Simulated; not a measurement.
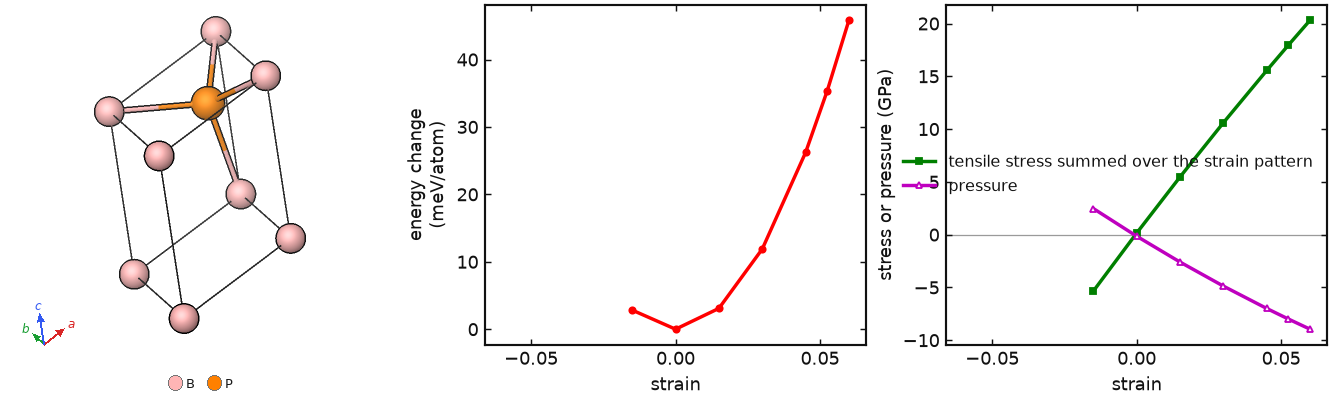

The figure shows the energy change, tensile stress summed over the strain pattern and pressure against strain for BP, space group F-43m (No. 216). The cell is drawn beside the plot.

Starting cell:
```xyz
2
Lattice="0.0000 2.2690 2.2690 2.2690 0.0000 2.2690 2.2690 2.2690 0.0000" Properties=species:S:1:pos:R:3 pbc="T T T"
B     0.0000    0.0000    0.0000
P     3.4035    3.4035    3.4035
```

Method: homogeneous strain of a crystal along one Voigt pattern with engineering shear, fractional coordinates fixed, by plane-wave density functional theory with PAW datasets, free energies less that of the undisturbed cell, pressure positive in compression; scalar-relativistic. Level: r2SCAN, no spin polarisation.

- wave cutoff: 500 eV
- k mesh: 8×8×8
- occupations: Gaussian
- smearing width: 0.05 eV
- k shift: (0, 0, 0) (mesh steps)
- start: as given
- strain pattern: (0, 1, 0, 0, 0, 0) (xx yy zz yz xz xy with engineering shear)

The points at strain −0.0600, −0.0450 and −0.0300 are left out of the plot. What values does the calculation give there?

```
 strain  energy change (meV/atom)  tensile stress summed over the strain pattern (GPa)  pressure (GPa)
-0.0600                     48.72                                                -22.9            11.5
-0.0450                     26.99                                                -16.9             8.3
-0.0300                     11.76                                                -11.0             5.3
```

Limits of the calculation: coarse k mesh; reference crystal is not relaxed.

Cost: 10 of the runs behind this (r2SCAN single point; inputs of 2 atoms) needed 1.5 to 3.1 s of wall time each (median 2.6 s), on one thread of Arm Neoverse V2. Launch command: `dft run input.yaml --threads 1 --pin off --max-ram 2560MiB --backend cpu --events-out ev --progress --plain --runs-dir out`. The hosts were shared, so the times are rough. The program was a development build.
